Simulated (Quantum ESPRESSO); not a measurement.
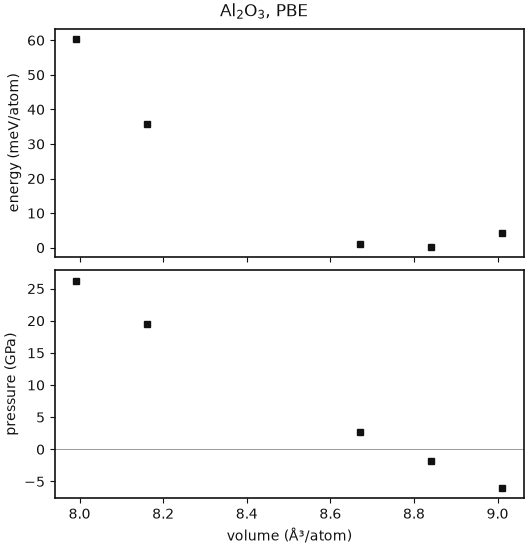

Plotted: energy and pressure against volume for Al₂O₃, space group R-3c (No. 167).

Cell as given: a = 5.130 Å, b = 5.130 Å, c = 5.130 Å, α = 55.29°, β = 55.29°, γ = 55.29°; 10 atoms.

Computed with Quantum ESPRESSO 7.5: plane-wave DFT, no spin polarisation; energies at scaled volumes of the given cell, shape and fractions fixed, counted from the fit's minimum, third-order Birch-Murnaghan fit. Level: PBE.

```csv
setting,value
k mesh,7×7×7
occupations,Fermi–Dirac
smearing width,0.05 eV
potentials,SSSP 1.3 efficiency PBE
wave cutoff,748.3 eV
density cutoff,5987 eV
```

The points at volume 8.3318 Å³/atom and 8.5018 Å³/atom are left out of the plot. What values does the calculation give there?

| volume (Å³/atom) | energy (meV/atom) | pressure (GPa) |
| --- | --- | --- |
| 8.3318 | 18.17 | 13.32 |
| 8.5018 | 6.77 | 7.75 |

Caveats: the atomic fractions, and in a volume scan the shape, are frozen while scaling, which makes layered, chain and framework solids too stiff.

Run time: the PBE equation of state behind this (10 atoms in its input) needed 12 min of wall time on 2 MPI ranks of Arm Neoverse V1. The command was `OMP_NUM_THREADS=1 mpirun -n 2 pw.x -nk 2 -in pw.in > pw.out`. The host was shared with other jobs, which can slow a run.
